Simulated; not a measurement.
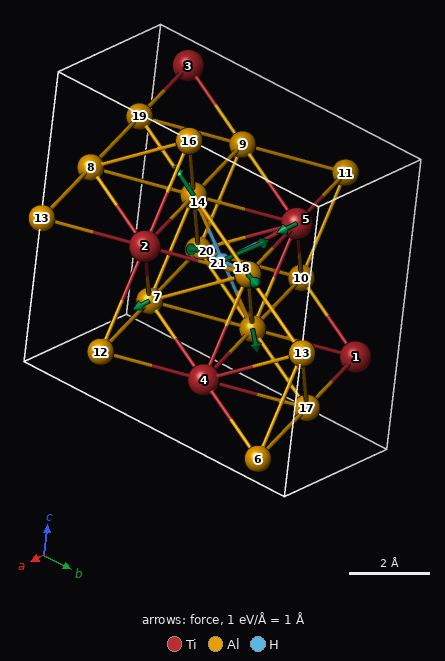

Starting geometry of a defect cell of composition Ti5Al15H with the computed forces as green arrows. The picture is a ball-and-stick view of the cell of the calculation (origin shifted), seen slightly off an axis.

Case: H interstitial, charge +0, atoms relaxed.

Method: DFT PBE, scalar-relativistic, plane waves, PAW.

Input file:
```yaml
crystal:
  lattice:
    - [-5.768020288, -1.9226734293, 4.3114047964]
    - [-1.9226734293, 5.768020288, -4.3114047964]
    - [1.9226734293, -5.768020288, -4.3114047964]
  atoms:
    - { symbol: Ti, position: [0.8, 0.2, 0.6] }
    - { symbol: Ti, position: [0.4, 0.6, 0.8] }
    - { symbol: Ti, position: [0.6, 0.4, 0.2] }
    - { symbol: Ti, position: [0.2, 0.8, 0.4] }
    - { symbol: Ti, position: [1.0, 1.0, 1.0] }
    - { symbol: Al, position: [0.4, 0.1, 0.3] }
    - { symbol: Al, position: [0.0, 0.5, 0.5] }
    - { symbol: Al, position: [0.2, 0.3, 0.9] }
    - { symbol: Al, position: [0.8, 0.7, 0.1] }
    - { symbol: Al, position: [0.6, 0.9, 0.7] }
    - { symbol: Al, position: [0.7, 0.05, 0.15] }
    - { symbol: Al, position: [0.3, 0.45, 0.35] }
    - { symbol: Al, position: [0.5, 0.25, 0.75] }
    - { symbol: Al, position: [0.1, 0.65, 0.95] }
    - { symbol: Al, position: [0.9, 0.85, 0.55] }
    - { symbol: Al, position: [0.5, 0.75, 0.25] }
    - { symbol: Al, position: [0.1, 0.15, 0.45] }
    - { symbol: Al, position: [0.3, 0.95, 0.85] }
    - { symbol: Al, position: [0.9, 0.35, 0.05] }
    - { symbol: Al, position: [0.7, 0.55, 0.65] }
    - { symbol: H, position: [0.0259824736, 0.7560690102, 0.7625626422] }
basis:
  ecutwfc: 420
  xc_grid: 2
kpoints:
  mp_grid: { grid: [4, 4, 4], shift: [0.5, 0.5, 0.5] }
hamiltonian:
  xc: pbe
scf:
  occupations: { method: gaussian, width: 0.1 }
output:
  forces: true
  stress: false
  eigenvalues: true
relax:
  adjacent_minimum: "off"
  f_tol: 0.02
  max_steps: 60
```

Command:
```bash
dft run input.yaml --threads 4 --pin off --max-ram 8192MiB --backend cpu --events-out ev --progress --plain --runs-dir out
```

**Is this structure relaxed? If not, where do the atoms go?**

It isn't relaxed: the largest force vector, on H21, is 1.53 eV/Å. The final displacements follow the starting forces only in part (cosine between the two patterns 0.82). The atom that moves furthest is H21 (0.40 Å roughly along [−1 1 1]). By element the largest moves are H 0.40 Å, Al 0.08 Å, Ti 0.02 Å. The lattice vectors keep their values. Some distances before and after: Ti5–H21 2.193 → 1.798 Å, Al18–H21 1.788 → 2.018 Å, Al14–H21 1.841 → 2.018 Å, Al14–Al18 2.719 → 2.806 Å. The energy falls by 0.529 eV per cell of the calculation in 4 geometry steps. The largest force component goes from 1.5 to 0.003 eV/Å. Cost: 3.3 min on 4 threads of Intel(R) Xeon(R) Processor @ 2.50GHz (Skylake/Cascade Lake) (shared host), peak memory 1.2 GiB.

Limits of the set-up: the periodic images lie only 7.5 Å apart, so the values are limited by the cell's size.
